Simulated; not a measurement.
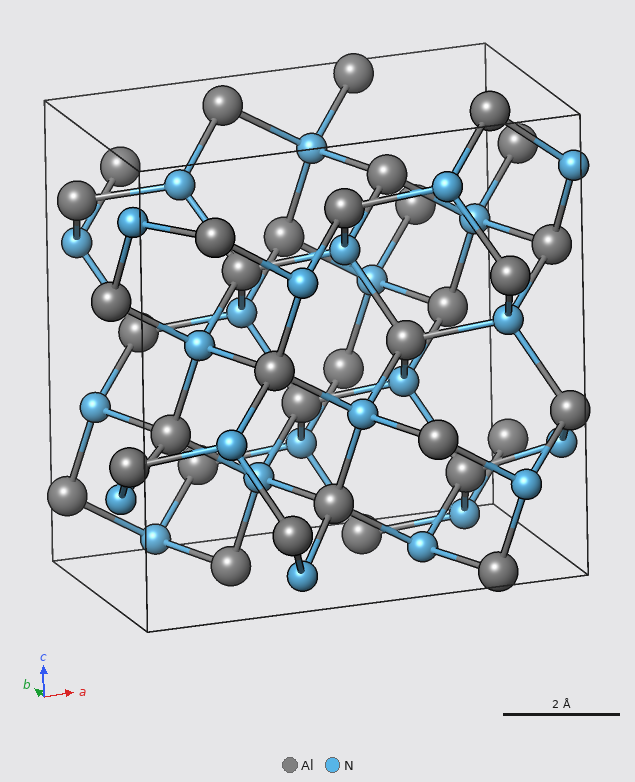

Fig. 1: The structure as given in the input (ball-and-stick view of the cell of the calculation, seen slightly off an axis). An atom can appear more than once, as a periodic image. Near neighbours in the periodic cell (some may lie outside the picture): Al has 4 N at 1.84 to 1.93 Å; N has 3 Al at 1.84 to 1.86 Å; N has 4 Al at 1.89 to 1.93 Å.

Geometry relaxation, with input and output: Al₂₃N₂₄ (charge −1) (part 1 of 2)

The run: geometry relaxation of Al₂₃N₂₄ (defect cell, 47 atoms in the cell, total charge −1). Method and program: DFT PBE, scalar-relativistic, plane waves, PAW, no spin polarisation.

The structure derives from a Materials Project entry. It belongs to a series of runs on one base structure; here: Al vacancy (site b), charge -1, atoms relaxed at the host's cell, started again with a moment of 0 μB.

What the program printed
```
Engine: dft, x86_64-unknown-linux-gnu
Pseudopotentials: kind: paw
Pseudopotential: Al, paw, valence charge 3, recommended cutoff 420 eV (normal), Al.paw
Pseudopotential: N, paw, valence charge 5, recommended cutoff 420 eV (normal), N.paw
Functional definition: PBE
  parameter kappa = 0.804
  parameter beta = 0.06672455060314922
  exchange = pbe_x(kappa = kappa, mu = beta*pi^2/3)
  correlation = pbe_c(beta = beta)
Crystal: 47 atoms, lattice volume = 510.967 Å³
Basis set: ecut = 420 eV, 9983 PW (Γ), exchange–correlation on 108×108×108 points (8 copies of the dense FFT grid, shifted against one another)
Bands: 142, of which v1, the nominal top of the filled ones, is band 95 counted from 1 (94 counted from 0)
Symmetry: 3 space group operations
Space group: R3 (ITA 146), of the structure as read, at distance tolerance 8.0e-5 Å
k-points: 2 of 8 (time reversal used)
Non-local potential: Al, projectors of the file, l = 0: 2, l = 1: 2, l = 2: 1
Non-local potential: N, projectors of the file, l = 0: 2, l = 1: 2, l = 2: 1
PAW form: soft (Blöchl's): semilocal exchange-correlation on the pseudo side does not see the compensation charge
PAW one-centre angular grid: Al, 110 points (default); XC on 64 Gauss nodes
PAW one-centre angular grid: N, 110 points (default); XC on 64 Gauss nodes
Initial density: superposition of atomic densities (neutral atoms scaled as one to the charged cell's electrons: chi_scale 0, normalization atom), corrected by the library's trained network
Initial wavefunctions: pseudopotential atomic-orbital guess
Functional: x = pbe(κ = 0.804, μ = 0.2195149727645171), c = pbe(β = 0.06672455060314922)
SCF iter   1: F=—  HF=-21628.001062 eV  |F-HF|=—  |Δ(HF+E_count)|=         —  Δρ=1.98e-2  dr2=3.41e0  ethr=1.77e-3  ⟨swp⟩=6.0  Hψ=1244  notcnv=0  defer=57
preconditioner: auto → Resta (q_TF=auto, 2.314 Å⁻¹)  ε∞=4.1  [insulator: Δε(μ)=0.081 eV  Ē_g=12.834 eV  σ=0.010 eV  W_gap=1.00  n_scr=92 (ndim 8)  ℏωp=22.6 eV  f_vac=0.000  D(μ)=0.00/eV (n_scr^D=0)  ε∞_Penn≈4.1]
SCF iter   2: F=—  HF=-21627.883933 eV  |F-HF|=—  |Δ(HF+E_count)|=   1.17e-1  Δρ=1.10e-2  dr2=6.23e-1  ethr=1.77e-3  ⟨swp⟩=1.0  Hψ=328  notcnv=0  defer=57
preconditioner: auto → Kerker (q_TF=auto, 2.314 Å⁻¹)  [metal: Δε(μ)=0.004 eV  Ē_g=12.861 eV  σ=0.010 eV  W_gap=0.21  n_scr=92 (ndim 8)  ℏωp=22.6 eV  f_vac=0.000  D(μ)=74.03/eV (n_scr^D=1160)]
SCF iter   3: F=—  HF=-21627.847835 eV  |F-HF|=—  |Δ(HF+E_count)|=   3.61e-2  Δρ=3.68e-3  dr2=6.64e-2  ethr=3.28e-4  ⟨swp⟩=1.0  Hψ=202  notcnv=0  defer=82
SCF iter   4: F=—  HF=-21627.840972 eV  |F-HF|=—  |Δ(HF+E_count)|=   6.86e-3  Δρ=2.76e-3  dr2=6.40e-2  ethr=3.50e-5  ⟨swp⟩=2.0  Hψ=364  notcnv=0  defer=82
SCF iter   5: F=—  HF=-21627.837779 eV  |F-HF|=—  |Δ(HF+E_count)|=   3.19e-3  Δρ=1.03e-3  dr2=9.97e-3  ethr=3.37e-5  ⟨swp⟩=1.0  Hψ=202  notcnv=0  defer=82
SCF iter   6: F=—  HF=-21627.836682 eV  |F-HF|=—  |Δ(HF+E_count)|=   1.10e-3  Δρ=1.99e-4  dr2=5.87e-4  ethr=5.25e-6  ⟨swp⟩=1.0  Hψ=243  notcnv=0  defer=82
SCF iter   7: F=—  HF=-21627.836601 eV  |F-HF|=—  |Δ(HF+E_count)|=   8.08e-5  Δρ=5.16e-5  dr2=4.68e-5  ethr=3.09e-7  ⟨swp⟩=3.0  Hψ=344  notcnv=0  defer=82
SCF iter   8: F=-21627.836586 eV  HF=-21627.836595 eV  |F-HF|=9.27e-6  |Δ(HF+E_count)|=   5.70e-6  Δρ=2.67e-5  dr2=1.25e-5  ethr=8.22e-9  ⟨swp⟩=20.5  Hψ=2748  notcnv=0
SCF 1 converged in 8 iterations: F = -21627.836586 eV  dr2 = 1.25e-5
  greatest PAW one-centre occupation: 0.800 electrons in one spin orbital (limit 2), on the N atom at site 23 (counted from 0), in its partial waves of l = 0
relax step   1: F+E_penalty+E_count = -21627.83658579 eV  Δ(F+E_penalty+E_count) = +0.000e0 eV  max|allowed force component| = 1.351e-1 eV/Å  Δτ_max = 0.0000 Å  (8 SCF iters, dr2 threshold 1.56e-5 eV, accepted)
Initial density: handed on by an earlier stage of this run
Initial wavefunctions: those handed on with the density
iter 1 solved again at ethr=2.61e-6 eV; its pass at ethr=3.10e-3 eV (dr2=4.96e-3 eV) is discarded
SCF iter   1: F=—  HF=-21627.841017 eV  |F-HF|=—  |Δ(HF+E_count)|=         —  Δρ=8.69e-4  dr2=4.88e-3  ethr=2.61e-6  ⟨swp⟩=2.0  Hψ=686  notcnv=0  defer=82
preconditioner: auto → Kerker (q_TF=auto, 2.314 Å⁻¹)  [metal: Δε(μ)=0.002 eV  Ē_g=12.868 eV  σ=0.010 eV  W_gap=0.11  n_scr=92 (ndim 8)  ℏωp=22.6 eV  f_vac=0.000  D(μ)=56.40/eV (n_scr^D=798)]
SCF iter   2: F=—  HF=-21627.840559 eV  |F-HF|=—  |Δ(HF+E_count)|=   4.58e-4  Δρ=3.31e-4  dr2=7.19e-4  ethr=2.57e-6  ⟨swp⟩=1.5  Hψ=203  notcnv=0  defer=82
SCF iter   3: F=—  HF=-21627.840151 eV  |F-HF|=—  |Δ(HF+E_count)|=   4.08e-4  Δρ=1.14e-4  dr2=1.56e-4  ethr=3.79e-7  ⟨swp⟩=2.0  Hψ=353  notcnv=0  defer=82
SCF iter   4: F=—  HF=-21627.840126 eV  |F-HF|=—  |Δ(HF+E_count)|=   2.49e-5  Δρ=3.41e-5  dr2=2.63e-5  ethr=8.18e-8  ⟨swp⟩=3.0  Hψ=356  notcnv=0  defer=82
SCF iter   5: F=—  HF=-21627.840123 eV  |F-HF|=—  |Δ(HF+E_count)|=   3.52e-6  Δρ=1.31e-5  dr2=6.20e-6  ethr=1.38e-8  ⟨swp⟩=2.0  Hψ=209  notcnv=0  defer=82
SCF iter   6: F=-21627.840121 eV  HF=-21627.840122 eV  |F-HF|=7.42e-7  |Δ(HF+E_count)|=   8.16e-7  Δρ=6.80e-6  dr2=9.90e-7  ethr=6.01e-10  ⟨swp⟩=16.0  Hψ=2245  notcnv=0
SCF 2 converged in 6 iterations: F = -21627.840121 eV  dr2 = 9.90e-7
relax step   2: F+E_penalty+E_count = -21627.84012111 eV  Δ(F+E_penalty+E_count) = -3.535e-3 eV  max|allowed force component| = 6.190e-2 eV/Å  Δτ_max = 0.0125 Å  (6 SCF iters, dr2 threshold 1.14e-6 eV, accepted)
SCF iter   1: F=—  HF=-21627.842151 eV  |F-HF|=—  |Δ(HF+E_count)|=         —  Δρ=8.90e-4  dr2=5.55e-3  ethr=1.79e-5  ⟨swp⟩=2.5  Hψ=507  notcnv=0  defer=82
preconditioner: auto → Kerker (q_TF=auto, 2.314 Å⁻¹)  [metal: Δε(μ)=0.002 eV  Ē_g=12.869 eV  σ=0.010 eV  W_gap=0.09  n_scr=92 (ndim 8)  ℏωp=22.6 eV  f_vac=0.000  D(μ)=56.52/eV (n_scr^D=798)]
SCF iter   2: F=—  HF=-21627.841712 eV  |F-HF|=—  |Δ(HF+E_count)|=   4.38e-4  Δρ=3.07e-4  dr2=6.24e-4  ethr=2.92e-6  ⟨swp⟩=1.0  Hψ=328  notcnv=0  defer=82
SCF iter   3: F=—  HF=-21627.841628 eV  |F-HF|=—  |Δ(HF+E_count)|=   8.47e-5  Δρ=1.22e-4  dr2=1.20e-4  ethr=3.28e-7  ⟨swp⟩=2.0  Hψ=209  notcnv=0  defer=82
SCF iter   4: F=—  HF=-21627.841596 eV  |F-HF|=—  |Δ(HF+E_count)|=   3.20e-5  Δρ=3.11e-5  dr2=1.45e-5  ethr=6.32e-8  ⟨swp⟩=3.0  Hψ=353  notcnv=0  defer=82
SCF iter   5: F=—  HF=-21627.841326 eV  |F-HF|=—  |Δ(HF+E_count)|=   2.70e-4  Δρ=1.07e-5  dr2=3.11e-6  ethr=7.63e-9  ⟨swp⟩=2.0  Hψ=353  notcnv=0  defer=82
SCF iter   6: F=—  HF=-21627.841325 eV  |F-HF|=—  |Δ(HF+E_count)|=   2.80e-7  Δρ=4.85e-6  dr2=5.98e-7  ethr=1.64e-9  ⟨swp⟩=3.0  Hψ=353  notcnv=0  defer=82
SCF iter   7: F=—  HF=-21627.841325 eV  |F-HF|=—  |Δ(HF+E_count)|=   7.91e-8  Δρ=2.51e-6  dr2=1.40e-7  ethr=3.15e-10  ⟨swp⟩=3.0  Hψ=353  notcnv=0  defer=82
SCF iter   8: F=-21627.841325 eV  HF=-21627.841325 eV  |F-HF|=1.24e-8  |Δ(HF+E_count)|=   2.22e-8  Δρ=9.65e-7  dr2=1.54e-8  ethr=5.26e-11  ⟨swp⟩=15.5  Hψ=1959  notcnv=0
SCF 3 converged in 8 iterations: F = -21627.841325 eV  dr2 = 1.54e-8
relax step   3: F+E_penalty+E_count = -21627.84132526 eV  Δ(F+E_penalty+E_count) = -1.204e-3 eV  max|allowed force component| = 8.477e-3 eV/Å  Δτ_max = 0.0088 Å  (8 SCF iters, accepted)
```

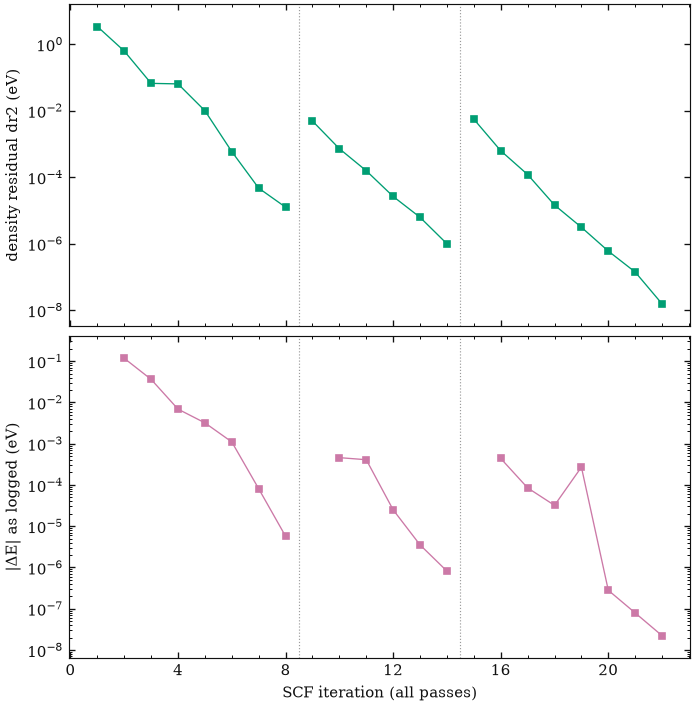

Fig. 2: Convergence of the self-consistent field: density residual dr2 and size of the energy change against the SCF iteration. The dotted lines part the SCF passes of the relaxation: geometry steps, rejected trials and re-solves on a re-selected basis. The passes take 8, 6 and 8 iterations.

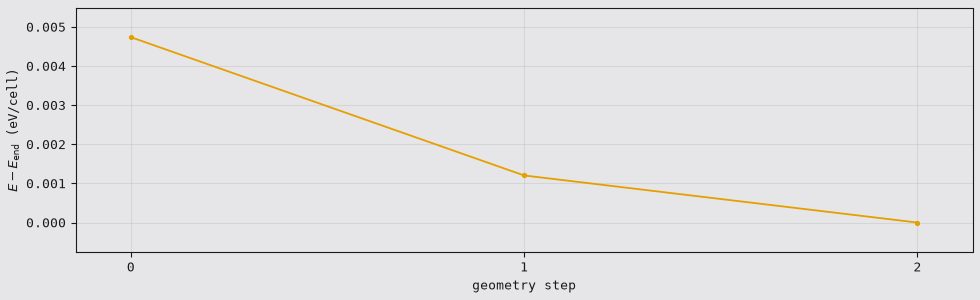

Fig. 3: Progress of the relaxation, step by step (the first geometry is step 0 here and step 1 in the log).

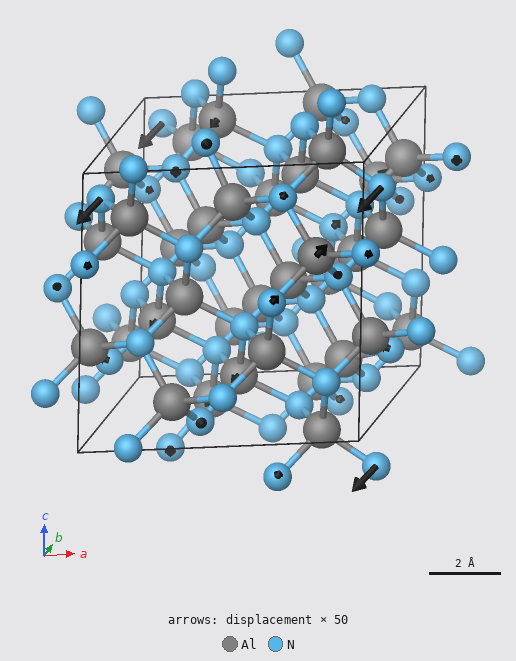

Fig. 4: The starting structure with the displacements as black arrows, magnified 50 times (ball-and-stick view of the cell of the calculation, with bonded neighbours outside it, seen slightly off an axis). N24 moves most: 0.021 Å. Largest moves by element: N 0.021 Å, Al 0.010 Å. The cell stays as it was. Among the contacts that change: Al2–N36 1.840 → 1.834 Å, Al1–N37 1.841 → 1.836 Å. Over 2 geometry steps the energy falls by 4.7 meV per cell of the calculation. The largest force component goes from 0.14 to 0.0085 eV/Å. (Atoms are counted from 1 in the order of the input.)

```
SCF converged after 8 iterations
Free energy (F): -21627.841325 eV
Harris-Foulkes:  -21627.841325 eV  (|F-HF|=1.24e-8)
Internal energy: -21627.838503 eV  (E = F + TS)
E sigma→0 (E₀):  -21627.839914 eV
Entropy (-TS):   -0.002823 eV (-0.060 meV/atom)
Fermi energy:    7.038626 eV
--- Per-component energies (eV) ---
  E_band       = 260.308595
  E_kinetic    = 3790.707955
  E_local      = -5607.709543  (includes V_loc(G=0)·N_el)
  E_nonlocal   = 1323.069485
  E_hartree    = 1933.852749
  E_xc         = -2403.707315
  E_vxc        = -2560.868516  (∫ρ·V_xc dr)
  E_paw        = -13814.602851  (= ΣΔE_a)
  E_vpaw       = -552.600474  (= ΣTr[D̂ρ^β])
  E_aug_tail   = 0.002336  (compensation charges beyond the density's cutoff)
  E_ewald      = -6849.451319
  E_smearing   = -0.002823  (= −TS)
  E_closure    = 0.000000  (closes the sum)
  E_deformation_potential = -16.362873  (in the stress; not in F)
  Σ components = -21627.841325   (vs F -21627.841325, Δ=0.00e0)
--- Forces (eV/Å), atoms counted from 1 ---
  atom   1  Al     0.00304163    -0.00252030    -0.00064994
  atom   2  Al     0.00615246     0.00249187     0.00147396
  atom   3  Al    -0.00370346    -0.00137398    -0.00064994
  atom   4  Al    -0.00091821    -0.00657412     0.00147396
  atom   5  Al     0.00023141    -0.00162694    -0.00085506
  atom   6  Al     0.00066183     0.00389428    -0.00064994
  atom   7  Al    -0.00523425     0.00408225     0.00147396
  atom   8  Al     0.00129326     0.00101388    -0.00085506
  atom   9  Al    -0.00152468     0.00061306    -0.00085506
  atom  10  Al    -0.00000000     0.00000000    -0.00360886
  atom  11  Al     0.00000000    -0.00000000     0.00038444
  atom  12  Al    -0.00434865     0.00263549    -0.00124672
  atom  13  Al    -0.00010808    -0.00508379    -0.00124672
  atom  14  Al     0.00055788     0.00478691    -0.00375466
  atom  15  Al    -0.00241344    -0.00199624    -0.00704466
  atom  16  Al     0.00445673     0.00244830    -0.00124672
  atom  17  Al     0.00018115    -0.00002027    -0.00303942
  atom  18  Al    -0.00007302     0.00016702    -0.00303942
  atom  19  Al    -0.00010813    -0.00014675    -0.00303942
  atom  20  Al    -0.00442453    -0.00191032    -0.00375466
  atom  21  Al    -0.00052208     0.00308822    -0.00704466
  atom  22  Al     0.00386665    -0.00287660    -0.00375466
  atom  23  Al     0.00293552    -0.00109198    -0.00704466
  atom  24  N      0.00000000    -0.00000000     0.00232451
  atom  25  N     -0.00110321    -0.00182040     0.00444741
  atom  26  N     -0.00059921     0.00091591     0.00124483
  atom  27  N     -0.00102491     0.00186561     0.00444741
  atom  28  N      0.00109281     0.00006098     0.00124483
  atom  29  N     -0.00100620     0.00100353     0.00325201
  atom  30  N      0.00212812    -0.00004521     0.00444741
  atom  31  N     -0.00049360    -0.00097689     0.00124483
  atom  32  N     -0.00036598    -0.00137316     0.00325201
  atom  33  N      0.00137218     0.00036963     0.00325201
  atom  34  N      0.00000000    -0.00000000     0.00847553
  atom  35  N      0.00000000    -0.00000000     0.00068929
  atom  36  N     -0.00137007     0.00054513    -0.00248202
  atom  37  N      0.00021294    -0.00145908    -0.00248202
  atom  38  N     -0.00201676     0.00342331     0.00012578
  atom  39  N      0.00211906     0.00068693     0.00161233
  atom  40  N      0.00115713     0.00091395    -0.00248202
  atom  41  N      0.00182582     0.00127686     0.00414605
  atom  42  N     -0.00201870     0.00094277     0.00414605
  atom  43  N      0.00019288    -0.00221963     0.00414605
  atom  44  N     -0.00195629    -0.00345822     0.00012578
  atom  45  N     -0.00046463    -0.00217862     0.00161233
  atom  46  N      0.00397306     0.00003491     0.00012578
  atom  47  N     -0.00165442     0.00149169     0.00161233
  max |Σ_I F_I| component: 4.54e-5 eV/Å
--- Charged-cell corrections in eV (Makov–Payne, q = -1.000 e, ε = [8.294, 8.294, 9.836]) ---
  F (periodic)     = -21627.841325  (uncorrected; the corrections below are reported, never added to it)
  E_corr1          = +0.291080  (monopole, q²α_M/2ε̄L, of the cell on which ε is isotropic)
  F Makov-Payne    = -21627.550245  (F + E_corr1; no measured alignment; for a localised charge, not one spread in a band: unchecked)
  no potential alignment in this run, which stands beside a crystal: run the host's input off dft write-host-input, and read the two finished runs by dft place-levels (neither reads a slab, a wire or a sheet, whose cell leaves a vacuum)
--- Band table (eV) ---
  k-point 0: bands = ["-8.3071", "-7.6266", "-7.5846", "-7.4915", "-7.1363", "-7.0973", "-7.0332", "-6.7682", "-6.7447", "-6.7112", "-6.6361", "-6.5154", "-6.5013", "-6.3236", "-6.1492", "-6.1476", "-6.1187", "-6.1165", "-6.1106", "-6.1070", "-5.8194", "-5.6424", "-5.6133", "-5.5581", "0.9456", "0.9547", "1.0114", "1.4268", "1.6861", "1.6924", "1.7147", "1.7286", "1.7791", "1.8492", "1.9608", "2.0119", "2.0568", "2.2019", "2.2074", "2.5105", "2.5361", "2.6054", "2.6063", "2.6146", "2.6991", "3.0226", "3.0621", "3.1580", "3.2199", "3.2536", "3.4101", "3.4390", "3.9234", "4.0210", "4.0235", "4.0931", "4.2364", "4.3665", "4.4532", "4.5319", "4.5619", "4.5831", "4.6152", "4.6359", "4.6730", "4.7516", "4.7805", "4.8093", "4.9204", "5.0204", "5.0798", "5.2076", "5.2636", "5.2858", "5.4103", "5.4341", "5.4606", "5.4980", "5.5515", "5.5655", "5.5666", "5.6055", "5.6247", "5.6851", "5.6985", "5.7309", "5.7467", "5.8338", "5.9445", "5.9947", "6.1592", "6.1731", "6.2632", "6.9667", "7.0378", "7.0395", "11.5875", "11.6410", "11.7009", "11.7943", "12.0030", "12.4972", "12.5134", "12.6398", "13.0741", "13.1277", "13.1556", "13.2551", "13.3520", "13.3919", "13.4674", "13.5070", "13.5731", "13.6056", "13.6163", "13.9625", "14.1161", "14.2703", "14.4563", "14.4977", "14.6705", "14.9142", "15.0677", "15.1806", "15.3036", "15.5732", "15.6760", "15.7259", "15.7621", "15.8190", "15.8408", "15.8698", "15.8749", "15.8991", "15.9128", "15.9509", "16.0574", "16.1232", "16.1269", "16.2341", "16.2528", "16.7028"]
  k-point 1: bands = ["-8.2598", "-7.7190", "-7.6446", "-7.5277", "-7.1963", "-7.0530", "-6.9230", "-6.6926", "-6.6667", "-6.5782", "-6.5422", "-6.4910", "-6.4502", "-6.4294", "-6.3628", "-6.3354", "-6.1863", "-6.1295", "-6.0447", "-6.0219", "-5.8098", "-5.6699", "-5.5867", "-5.5503", "1.0603", "1.1905", "1.3626", "1.4111", "1.4834", "1.5503", "1.6522", "1.6789", "1.7056", "1.7450", "1.8194", "1.8587", "1.8805", "2.0203", "2.0501", "2.3336", "2.5448", "2.5687", "2.6742", "2.8609", "2.9953", "3.1618", "3.2722", "3.3542", "3.3827", "3.5060", "3.5948", "3.6825", "3.7369", "3.8807", "3.9755", "4.0648", "4.1281", "4.1955", "4.2751", "4.3970", "4.4244", "4.4696", "4.5561", "4.6260", "4.7471", "4.8245", "4.8806", "4.9372", "4.9673", "5.0100", "5.0771", "5.1049", "5.1468", "5.2602", "5.3199", "5.3703", "5.3936", "5.4863", "5.5312", "5.5648", "5.5840", "5.6245", "5.6306", "5.6808", "5.7208", "5.7881", "5.8506", "5.8891", "5.9170", "5.9398", "6.1235", "6.2627", "6.3111", "6.8880", "7.0157", "7.1037", "11.7987", "12.0769", "12.2355", "12.3285", "12.4389", "12.5643", "12.5908", "12.6717", "12.6880", "12.7322", "12.7969", "12.9189", "13.0163", "13.0695", "13.2264", "13.3351", "13.4013", "13.7103", "13.8168", "13.8913", "13.9539", "14.0109", "14.2194", "14.3176", "14.8339", "14.8747", "15.0661", "15.1661", "15.2005", "15.3196", "15.4699", "15.6271", "15.6746", "15.7282", "15.8253", "15.9992", "16.0320", "16.1248", "16.1902", "16.2542", "16.3547", "16.4162", "16.4839", "16.5404", "16.6315", "16.7600"]
```

A run of the PBE relaxation behind this (47 atoms in its input) took 19 s of wall time on 4 threads of Arm Neoverse V2, with a peak memory of 1 GiB. Command: `dft run input.yaml --threads 4 --pin off --max-ram 6144MiB --backend cpu --events-out ev --progress --plain --runs-dir out`. The machine was shared with other jobs. The program was a development build.
